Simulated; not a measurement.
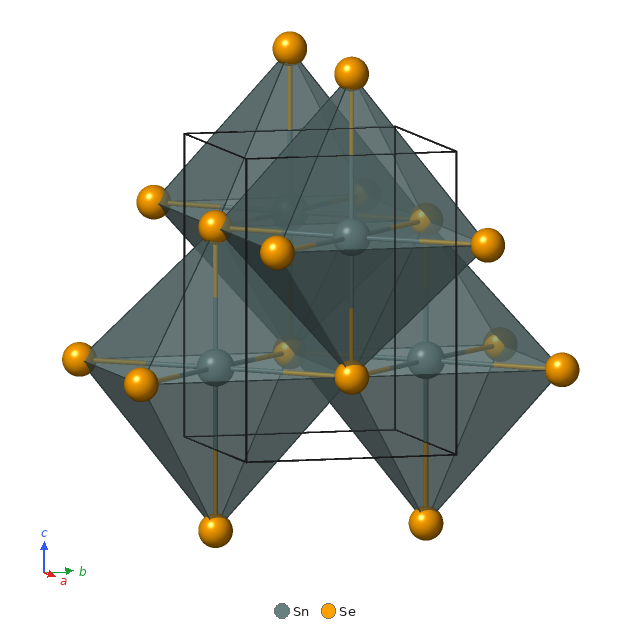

The image is a polyhedral drawing of a crystal, viewed slightly off an axis. Lines trace the edges of the conventional unit cell. Some neighbours outside the box are added.

SnSe, space group P4/nmm (No. 129), a = 4.355 Å, b = 4.355 Å, c = 6.065 Å, α = 90.00°, β = 90.00°, γ = 90.00°. Source of the structure: a structure listed in the Materials Project. The cell was then strained or its atoms displaced on purpose. A calculation with the program used it as input.

This one geometry was computed with an electronic-structure code (DFT, plane waves, PAW) at three levels of theory: PBE, r2SCAN and HSE06.

How does the band gap change with the level of theory?

Answer. PBE: a gap of 0.07 eV, direct; r2SCAN: a gap of 0.24 eV, direct; HSE06: a gap of 0.38 eV, direct.

Collect the results in a table.

Answer.
| level | cutoff (eV) | k-mesh of the run's cell | gap (eV) | pressure (GPa) |
| --- | --- | --- | --- | --- |
| PBE | 420 | 6×6×4 | 0.07 | -0.5 |
| r2SCAN | 500 | 6×6×4 | 0.24 | -1.5 |
| HSE06 | 420 | 4×4×4 | 0.38 | -1.8 |

Gaps are taken on the k-mesh, the band path or extra points of each run.

Wall-clock times with 4 atoms in the input: PBE single point, 3.9 s; r2SCAN single point, 9.1 s; HSE06 single point, 2.3 min. They ran on 4 threads of Arm Neoverse N1. The times give a sense of scale, and aren't a controlled comparison. The hosts were shared, and the program was a development build.
